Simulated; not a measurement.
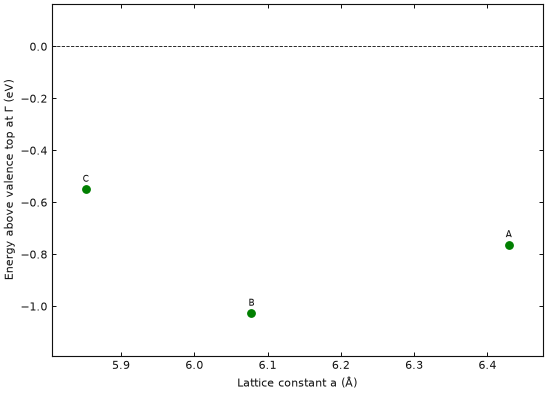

Lowest conduction level at Γ, counted from the valence-band top at Γ, for three zincblende crystals against the lattice constant, each in its database cell. A negative value at Γ means that the s-like level, then filled, lies under the p-like triplet: the bands are inverted and there is no gap. All by LAPW with PBEsol, without spin-orbit coupling, no moments; potentials: all-electron LAPW.

Which letter is which compound? They are HgS, HgSe and HgTe.

A is HgTe; B is HgSe; C is HgS.

How does the value at Γ change from S to Te?

HgS −0.55, HgSe −1.03 and HgTe −0.76 eV: it doesn't move in one direction down the group.

| compound | a (Å) | k mesh | Γ (eV) |
| --- | --- | --- | --- |
| HgS | 5.852 | 8×8×8 | −0.55 |
| HgSe | 6.078 | 8×8×8 | −1.03 |
| HgTe | 6.429 | 7×7×7 | −0.76 |

Spin-orbit coupling is left out, which matters for Hg, Te and Se. The usual form of HgS is cinnabar. Whether the bands of zincblende HgS are inverted is disputed; GW and measurements point to a positive gap. The cells aren't all at rest for this functional, so they lie at different pressures.

Time and hardware: 3 timed runs behind this (PBEsol single point; inputs of 2 atoms) took 18 to 29 s of wall time each, on one thread of AMD EPYC 7R43 (Zen 3) or Arm Neoverse V2. The hosts were shared, so the times are rough. The program was a development build.
